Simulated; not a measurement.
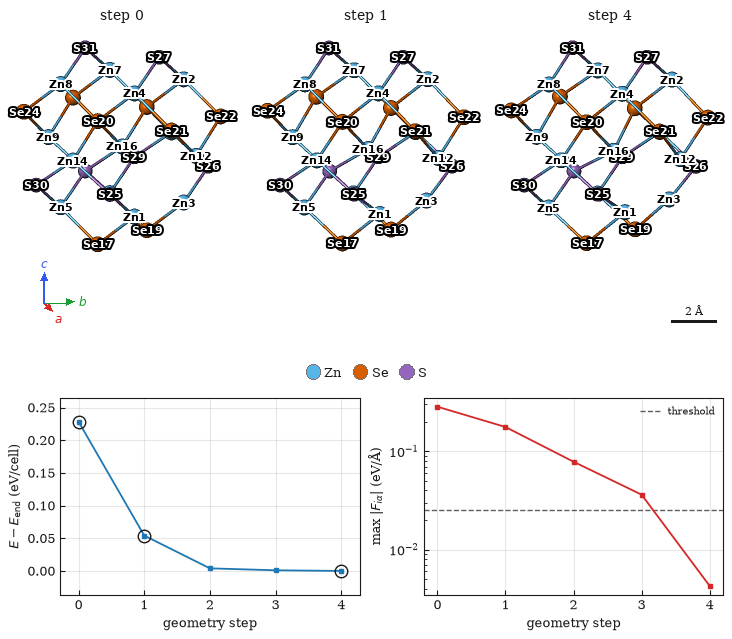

Frames of a relaxation of a defect cell of composition Zn16Se8S7, marked on the history of the run. The picture is a ball-and-stick view of the atoms within 5.0 Å of the atom that moves most (axes of the conventional cell (2 times the calculation's cell) (origin shifted)), seen slightly off an axis. Lengths and directions refer to the drawn axes.

Case: S vacancy (site b), charge +0, atoms relaxed at the host's cell.

Theory: DFT PBE, scalar-relativistic, plane waves, PAW. Set-up: plane-wave cutoff 420 eV; k-point mesh 2 × 2 × 2; occupations gaussian; smearing width 0.01 eV; no spin polarisation; atoms relaxed in a fixed cell; force threshold 0.025 eV/Å; at most 45 steps.

### What happens along the run?

The largest moves, 0.26 Å, are those of Zn atoms. By element the largest moves are Zn 0.26 Å, Se 0.07 Å, S 0.04 Å. The cell stays as it was. Some distances before and after: S–Zn 2.378 → 2.429 Å, Se–Zn 2.462 → 2.511 Å, Se–Zn 2.462 → 2.491 Å, S–Zn 2.378 → 2.402 Å. Bond angles that change, for instance: Se–Zn–Se 106.7° → 100.9°, Se–Zn–S 109.4° → 103.8°, Zn–Se–Zn 110.9° → 116.4°. After 4 geometry steps the energy has fallen by 0.228 eV per cell of the calculation. The largest force component goes from 0.28 to 0.0043 eV/Å. The run took 37 s on 4 threads of Intel(R) Xeon(R) 6975P-C (Granite Rapids) (shared host), peak memory 3.1 GiB. From step 0 to 1: Zn atoms move most (0.14 Å), energy −0.174 eV per cell of the calculation. From step 1 to 4: Zn atoms move most (0.12 Å), energy −54.1 meV per cell of the calculation.

```tsv
step	E − E(0), meV/atom	largest force component, eV/Å
0	0.00	0.2841
1	-5.62	0.1767
2	-7.24	0.0783
3	-7.34	0.0362
4	-7.37	0.0043
```
